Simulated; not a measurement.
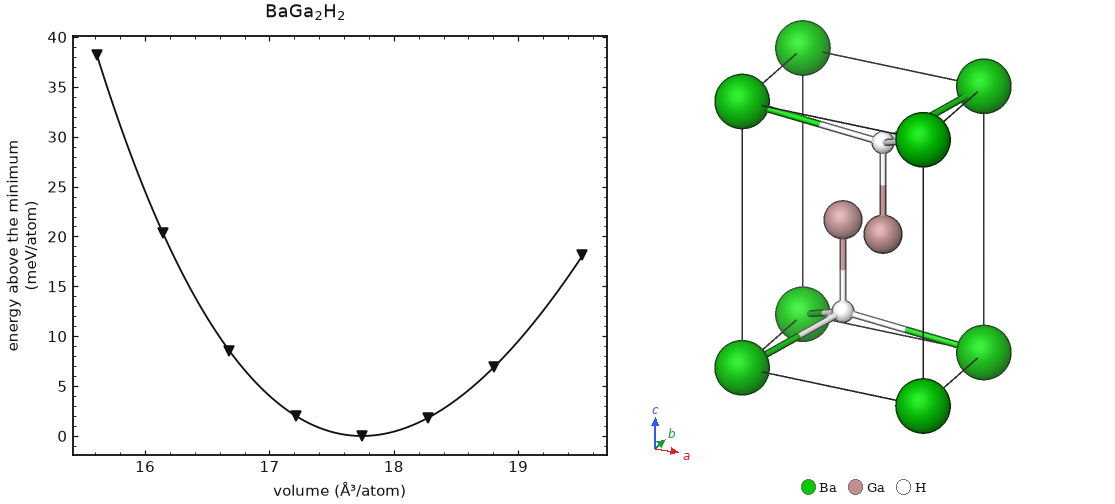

The picture above shows the energy above the minimum against volume for BaGa₂H₂, space group P-3m1 (No. 164). The conventional cell is drawn beside the plot.

Cell as given: a = 4.553 Å, b = 4.553 Å, c = 4.940 Å, α = 90.00°, β = 90.00°, γ = 120.00°; 5 atoms.

Computed with an electronic-structure code: third-order Birch-Murnaghan fit to density functional energies at scaled volumes of the given relaxed cell, shape and atoms relaxed at each volume (as far as symmetry leaves them free); energies count from the fitted minimum; plane waves with PAW datasets, Γ-centred k mesh. Level: PBE, no spin polarisation.

```tsv
setting	value
wave cutoff	420 eV
k mesh	9×9×8
occupations	Gaussian
smearing width	0.1 eV
```

What equilibrium volume and bulk modulus follow from the curve?

Answer. A third-order Birch–Murnaghan fit gives V0 = 17.74 Å³/atom, B0 = 38.5 GPa and B′ = 4.1.

Is there a gap?

Answer. No, the levels on the k mesh show a metal at every point.

Wall-clock times with 5 atoms in the input, where recorded: PBE fixed-volume relaxation (7 runs), 43 to 56 s each; PBE cell relaxation, 58 s. They ran on one thread of Arm Neoverse V1. Each time covers all that its run computed. The hosts were shared with other jobs. The program was a development build.
